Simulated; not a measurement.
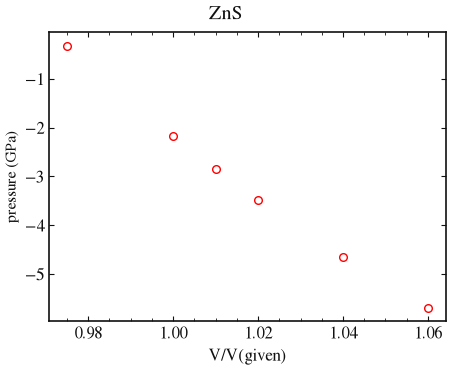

**Figure.** Pressure against V/V(given) for ZnS, space group F-43m (No. 216).

V(given) is 19.78 Å³/atom.

The pressure falls from −0.321 GPa at V/V(given) 0.975 to −5.695 GPa at 1.060.

Calculation: periodic Kohn-Sham DFT of a crystal at fixed atoms, scaled to the stated factor times the given cell; pressure positive in compression. Level: PBEsol.

- method: frozen-core PAW
- relativity: scalar
- k mesh: 8×8×8
- occupations: Fermi–Dirac
- smearing width: 0.01 eV
- wave cutoff: 420 eV
- PAW set: soft_2

Cell as given: a = 3.825 Å, b = 3.825 Å, c = 3.825 Å, α = 60.00°, β = 60.00°, γ = 60.00°; 2 atoms.

Note: PAW files made with PBE; the volumes run don't bracket the minimum of the energy, so any equilibrium value is extrapolated.

Time and hardware: 6 timed runs behind this (inputs of 2 atoms) took 3.1 to 24 s of wall time each (median 3.5 s), on one thread of Arm Neoverse V1. The hosts were shared with other jobs. The program was a development build.
